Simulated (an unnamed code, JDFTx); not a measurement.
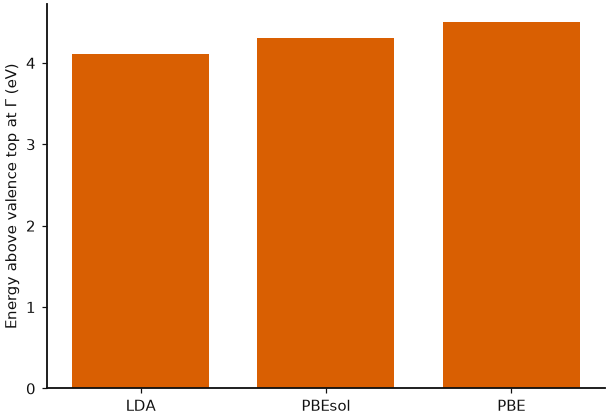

Lowest conduction level at Γ, counted from the valence-band top at Γ, by several methods on one cell of CsCl-type CsBr, space group Pm-3m, 2 atoms in the cell, volume scaled by a factor 0.98; cubic a = 4.297 Å. All runs are without spin-orbit coupling and carry no moments.

```
method      program  Γ (eV)
   LDA  unnamed LAPW    4.11
PBEsol  unnamed LAPW    4.31
   PBE  unnamed LAPW    4.50
```

### Estimate the r2SCAN values. It was run as: r2SCAN, SG15-PBE-1.2 with smoothed tails, 5×5×5 k mesh, 1088 eV cutoff, Fermi-Dirac smearing of 0.05 eV (JDFTx 1.7.0 (patched build)).

A meta-GGA of this kind opens the gap over the LDA and GGA values shown, the highest of which is 4.50 eV (PBE) at Γ. r2SCAN gives 5.12 eV at Γ, which is +0.62 eV from PBE at Γ.

### How do the methods rank at Γ?

From low to high: LDA 4.11, PBEsol 4.31, PBE 4.50, r2SCAN 5.12 eV.

Settings. LDA: all-electron LAPW, 6×6×6 k mesh, Fermi-Dirac smearing of 0.05 eV (unnamed code). PBEsol: all-electron LAPW, 6×6×6 k mesh, Fermi-Dirac smearing of 0.05 eV (unnamed code). PBE: all-electron LAPW, 6×6×6 k mesh, Fermi-Dirac smearing of 0.05 eV (unnamed code).

These are four of the 5 methods that were run on this cell. The runs come from different programs and meshes, which adds differences of its own. Spin-orbit coupling is left out, which matters for Cs and Br. LDA, GGA and most meta-GGA functionals understate gaps. r2SCAN: the potentials were made for another functional.

Wall-clock times with 2 atoms in the input: PBE single point in the unnamed code, 1.9 s; LDA single point in the unnamed code, 4.5 s; PBEsol single point in the unnamed code, 8.3 s. They ran on one thread of various AMD EPYC, Arm Neoverse and Intel Xeon processors. Each time covers all that its run computed. The hosts were shared, so the times are rough. The unnamed code was a development build.
